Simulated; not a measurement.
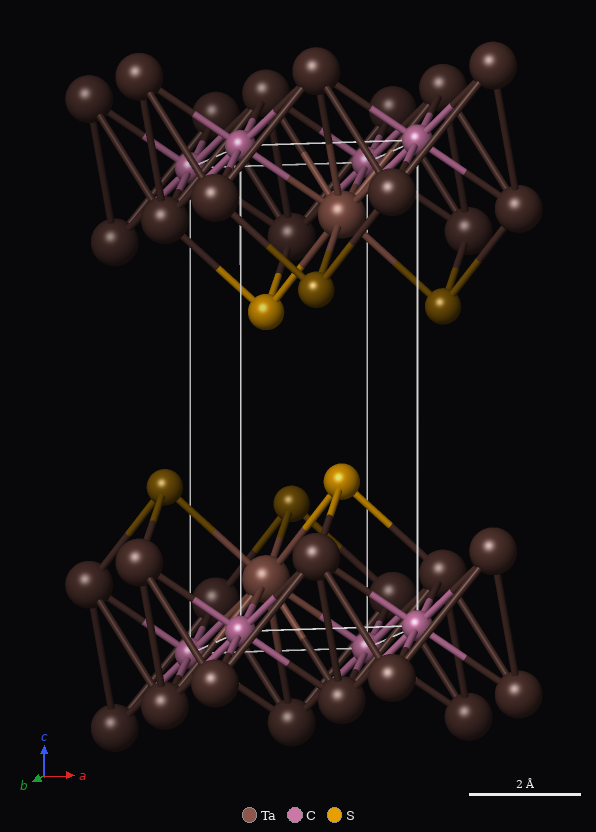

Ball-and-stick drawing of the structure, looking from a general direction. Lines trace the edges of the conventional unit cell. Neighbours across the faces are drawn wherever a bond reaches them, in fainter colours.

Cell parameters: a = 3.287 Å, b = 3.287 Å, c = 8.824 Å, α = 90.00°, β = 90.00°, γ = 120.00°.

Question: What composition does the cell have?

Answer: Ta2CS2. The cell holds 2 Ta, 1 C, 2 S, counting shared atoms by their share.

Question: Which space group does it belong to?

Answer: P-3m1 (No. 164), with Ta on 2d, C on 1a and S on 2d.

Question: How do the bonded atoms link up through the crystal?

Answer: The contacts within bonding distance build Ta2CS2 layers parallel to (001).

It goes back to a structure listed in the Materials Project. Earlier steps of the study may have refined or changed the cell and positions. It went into a calculation with the program.

Time and hardware: the PBEsol single point behind this (5 atoms in its input) needed 3.2 s (wall time) on 4 threads of AMD EPYC 7571, with a peak memory of 0.44 GiB. The host was shared, and the program was a development build.
